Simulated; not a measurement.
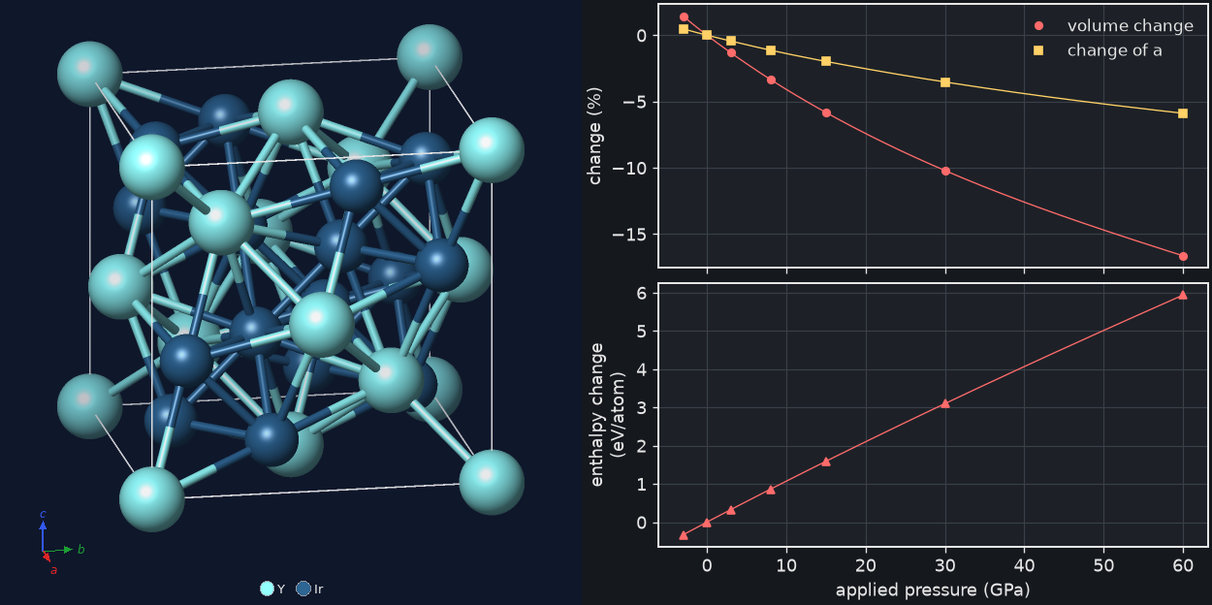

The plot gives the computed volume change, change of a and enthalpy change against applied pressure for YIr₂, space group Fd-3m (No. 227). The conventional cell is drawn beside the plot.

Starting cell:
```xyz
6
Lattice="0.0000 3.7466 3.7466 3.7466 0.0000 3.7466 3.7466 3.7466 0.0000" Properties=species:S:1:pos:R:3 pbc="T T T"
Y     3.7466    3.7466    3.7466
Y     5.6199    5.6199    5.6199
Ir    0.9366    0.9366    0.9366
Ir    0.9366    2.8100    2.8100
Ir    2.8099    2.8099    0.9366
Ir    2.8100    0.9366    2.8099
```

How it was computed, with an electronic-structure code: volume, enthalpy and cell of a crystal along a series of hydrostatic pressures at zero temperature, keeping its symmetry; changes are against the given cell; the k mesh follows the cell and the gap; plane waves with PAW datasets, Γ-centred k mesh; energies extrapolated to zero smearing. Level: PBEsol, no spin polarisation.

```
                        setting     value
                    wave cutoff    420 eV
                    occupations  Gaussian
        k mesh at zero pressure     8×8×8
smearing width at zero pressure    0.1 eV
```

The change of b equals the change of a; the change of c equals the change of a.

**Read off the course of the volume change.**

It falls from 1.44 % at applied pressure −3 GPa to −16.64 % at 60 GPa.

**Read off the course of the change of a.**

It falls from 0.48 % at applied pressure −3 GPa to −5.89 % at 60 GPa.

**What does the enthalpy change do across the range?**

It rises from −0.33 eV/atom at applied pressure −3 GPa to 5.94 eV/atom at 60 GPa.

**Is there a gap?**

No, the levels on the k mesh show a metal at every point.

Run times: 7 timed runs behind this (inputs of 6 atoms) took 34 to 52 s of wall time each (median 45 s), on one thread of Arm Neoverse V1. Of these: PBEsol cell relaxation, 49 s. Launch command: `dft run input.yaml --threads 1 --pin off --max-ram 2560MiB --backend cpu --events-out ev --progress --plain --runs-dir out`. The hosts were shared, so the times are rough. The program was a development build.
